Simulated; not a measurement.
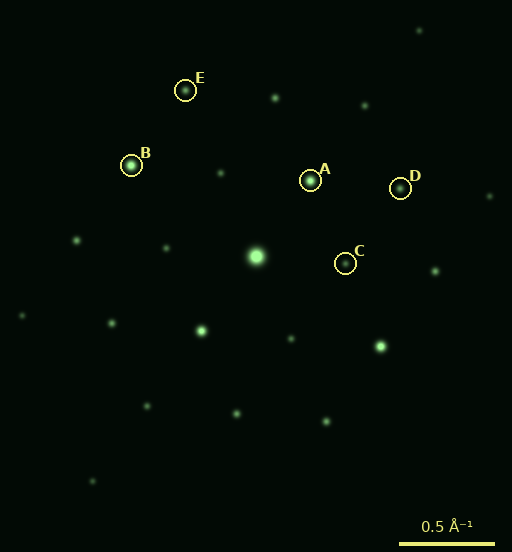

Simulated selected-area electron diffraction pattern (300 kV, kinematic approximation, thin crystal, B = 0.3 Å² for all atoms). The zone axis points towards the electron source and the pattern is seen from the source side.

The sample is C, space group P6_3/mmc (No. 194), a = 2.46 Å, c = 29.26 Å (hexagonal axes). Structure: the end point of a relaxation with DFT PBEsol, scalar-relativistic, plane waves, PAW.

```cif
data_structure
_symmetry_space_group_name_H-M 'P6_3/mmc'
_symmetry_Int_Tables_number 194
_cell_length_a 2.4589
_cell_length_b 2.4589
_cell_length_c 29.2612
_cell_angle_alpha 90.000
_cell_angle_beta 90.000
_cell_angle_gamma 120.000
_cell_volume 153.21
loop_
_atom_site_label
_atom_site_type_symbol
_atom_site_symmetry_multiplicity
_atom_site_Wyckoff_symbol
_atom_site_fract_x
_atom_site_fract_y
_atom_site_fract_z
_atom_site_occupancy
C1 C 4 f 0.66667 0.33333 0.62591 1
C2 C 4 f 0.66667 0.33333 0.12591 1
C3 C 2 b 0.00000 0.00000 0.25000 1
C4 C 2 d 0.66667 0.33333 0.25000 1
```

Spot A is indexed -1 0 4 and spot B 1 -2 0.

> Index the other marked spots.

C = (1/2)A − (1/2)B = -1 1 2 (d = 2.107 Å). D = (3/2)A − (1/2)B = -2 1 6 (d = 1.192 Å). E = A + B = 0 -2 4 (d = 1.054 Å).

> Which zone axis is this?

The cross product of A and B is parallel to [421]; every spot obeys hu + kv + lw = 0.

> What are the spacings of A and B and the angle between them?

d(A) = 2.045 Å, d(B) = 1.229 Å, and the angle is 90.0°.

The PBEsol cell relaxation behind this (12 atoms in its input) took 9.2 min of wall time on one thread (processor not recorded). The program was a development build.
